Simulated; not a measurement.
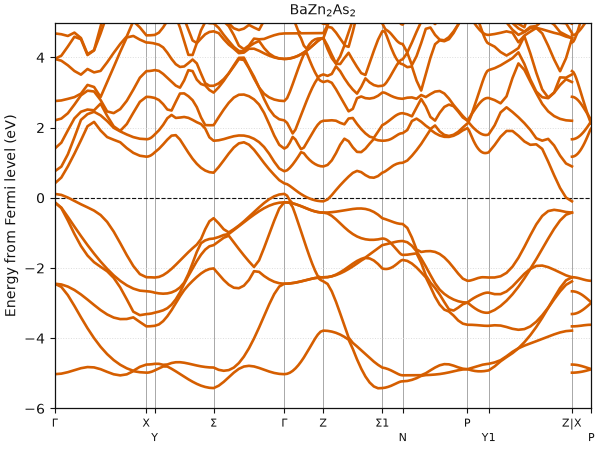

Band structure. Energies are counted from the Fermi level.

### Which Bravais lattice do the labels of the path belong to?

A body-centred tetragonal lattice: the path Γ–X–Y–Σ–Γ–Z–Σ1–N–P–Y1–Z|X–P runs through the special points of its Brillouin zone.

Input of the run:

```yaml
crystal:
  lattice:
    - [-2.0537858606, 2.0537858606, 6.8109733398]
    - [2.0537858606, -2.0537858606, 6.8109733398]
    - [2.0537858606, 2.0537858606, -6.8109733398]
  atoms:
    - { symbol: Ba, position: [0.0, 0.0, 0.0] }
    - { symbol: As, position: [0.36138912, 0.36138912, 0.0] }
    - { symbol: As, position: [0.63861088, 0.63861088, 0.0] }
    - { symbol: Zn, position: [0.25, 0.75, 0.5] }
    - { symbol: Zn, position: [0.75, 0.25, 0.5] }
hamiltonian:
  xc: revpbe
  pseudopotentials: { kind: paw }
kpoints:
  mp_grid: { grid: [9, 9, 9] }
  band_path:
    path:
      - [[0.0, 0.0, 0.0], [0.0, 0.0, 0.5], [-0.0454634054, 0.0454634054, 0.5], [-0.2727317027, 0.2727317027, 0.2727317027], [0.0, 0.0, 0.0], [0.5, 0.5, -0.5], [0.2727317027, 0.7272682973, -0.2727317027], [0.0, 0.5, 0.0], [0.25, 0.25, 0.25], [0.5, 0.5, -0.0454634054], [0.5, 0.5, -0.5]]
      - [[0.0, 0.0, 0.5], [0.25, 0.25, 0.25]]
    npoints: 14
scf:
  occupations: { method: fermi_dirac, width: 0.05 }
  n_extra_bands: 12
output:
  forces: true
  stress: true
  eigenvalues: true
  fatbands: true
  write_density: true
  write_potential: true
  elf: true
  volumetric_format: npy
```

System: BaZn$_{2}$As$_{2}$, space group I4/mmm, 5 atoms in the primitive cell.

revPBE, built-in PAW, no spin polarisation, no spin-orbit coupling, 9×9×9 k mesh, 420 eV cutoff, Fermi-Dirac smearing of 0.05 eV.

### Is there a gap at the Fermi level?

A metal: bands cross the Fermi level along this path.

### By band count a gap could open at this filling. What closes it?

The last band that the electron count would fill rises to 0.11 eV above the Fermi level at Γ, leaving holes there, and the next band dips to 0.10 eV below it at Z, holding electrons: an overlap of 0.21 eV, small enough to call it a semimetal.

### On which lines of the path do bands cross the Fermi level?

Bands cross the Fermi level on Γ–X, Σ–Γ, Γ–Z, Z–Σ1 and Y1–Z, and not on X–Y, Y–Σ, Σ1–N, N–P, P–Y1 and X–P.

Spin-orbit coupling is left out, which matters for As. The bands overlap only a little at an even electron count, and semilocal functionals can close small gaps, so the real material need not be a metal. The PAW data sets were made with another functional. The cell is at 3 GPa in this functional. The cell is a database's computed one. In reduced coordinates of the cell that was run, X is (0, 0, 0.5), Y is (−0.045, 0.045, 0.5), Σ is (−0.273, 0.273, 0.273), Z is (0.5, 0.5, −0.5), Σ1 is (0.273, 0.727, −0.273), N is (0, 0.5, 0), P is (0.25, 0.25, 0.25) and Y1 is (0.5, 0.5, −0.045).

Time and hardware: the revPBE band structure behind this (5 atoms in its input) took 24 s on 2 threads of Intel Xeon Platinum 8488C (Sapphire Rapids), with a peak memory of 0.83 GiB. The command was `dft run input.yaml --threads 2 --pin off --max-ram 5632MiB --backend cpu --events-out ev --progress --plain --runs-dir out`. The host was shared with other jobs. The program was a development build.
